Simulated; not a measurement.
System: SiNi.

Input

```
crystal:
  lattice:
    - [4.4648149381, 0.0, 0.1004583361]
    - [0.0, 4.4648149381, 0.0]
    - [0.1004583361, 0.0, 4.4648149381]
  atoms:
    - { symbol: Si, position: [0.8469210539, 0.8469210539, 0.8469210539] }
    - { symbol: Si, position: [0.6530789461, 0.1530789461, 0.3469210539] }
    - { symbol: Si, position: [0.3469210539, 0.6530789461, 0.1530789461] }
    - { symbol: Si, position: [0.1530789461, 0.3469210539, 0.6530789461] }
    - { symbol: Ni, position: [0.1487251961, 0.1487251961, 0.1487251961] }
    - { symbol: Ni, position: [0.3512748039, 0.8512748039, 0.6487251961] }
    - { symbol: Ni, position: [0.6487251961, 0.3512748039, 0.8512748039] }
    - { symbol: Ni, position: [0.8512748039, 0.6487251961, 0.3512748039] }
basis:
  ecutwfc: 500
kpoints:
  mp_grid: { grid: [10, 10, 10] }
hamiltonian:
  xc: r2scan
scf:
  occupations: { method: gaussian, width: 0.15 }
output:
  forces: true
  stress: true
  eigenvalues: true
  write_density: true
  write_potential: true
  elf: true
  volumetric_format: npy
```

Command:

```sh
dft run input.yaml --threads 2 --pin off --max-ram 5120MiB --backend cpu --events-out ev --progress --plain --runs-dir out
```

Below, planes, directions and counts refer to the conventional cell (a = 4.47 Å, b = 4.46 Å, c = 4.47 Å, α = 90.00°, β = 92.58°, γ = 90.00°).

Space group P2₁; changed on purpose from its base cell (strain +0.0450 x Voigt [0, 0, 0, 0, 1, 0], atoms carried along); computed without spin polarisation.

The calculation used DFT r2SCAN, scalar-relativistic, plane waves, PAW.

What will maps of the valence pseudo-density and electron localisation function show?

Answer. Si–Ni (2.42 Å): ρ at the midpoint is about 0.39 e/Å³; the ELF peaks at about 0.65 in the valence shell of Si, 0.9 Å from its nucleus, and is about 0.45 at the midpoint.

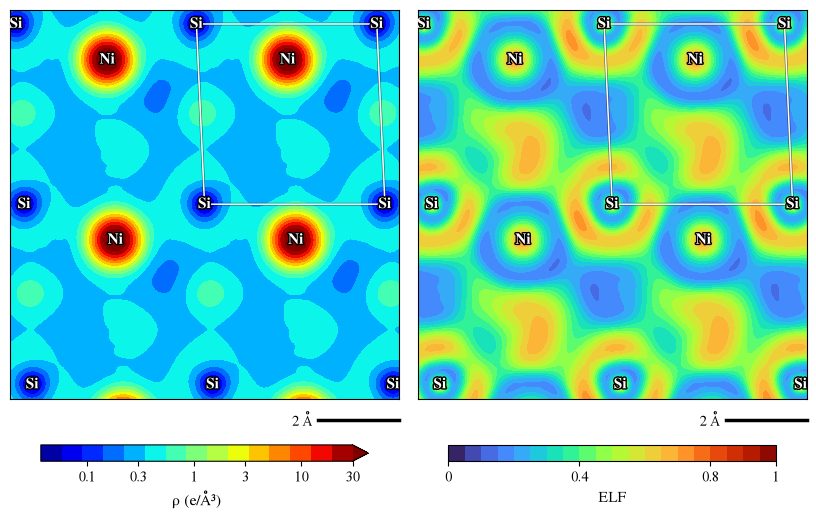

Computed valence pseudo-density and electron localisation function on the (010) plane of the conventional cell, in this order. Atoms just off the plane (Si, 0.9 Å away and Ni, 0.9 Å away) can leave unmarked features too.

In a PAW calculation such maps are meaningful between the atoms, not at the nuclei.

Time and hardware: the r2SCAN single point behind this (8 atoms in its input) took 1.9 min on 2 threads of Intel Xeon 6975P-C (Granite Rapids), with a peak memory of 1.5 GiB. The host was shared with other jobs. The program was a development build.
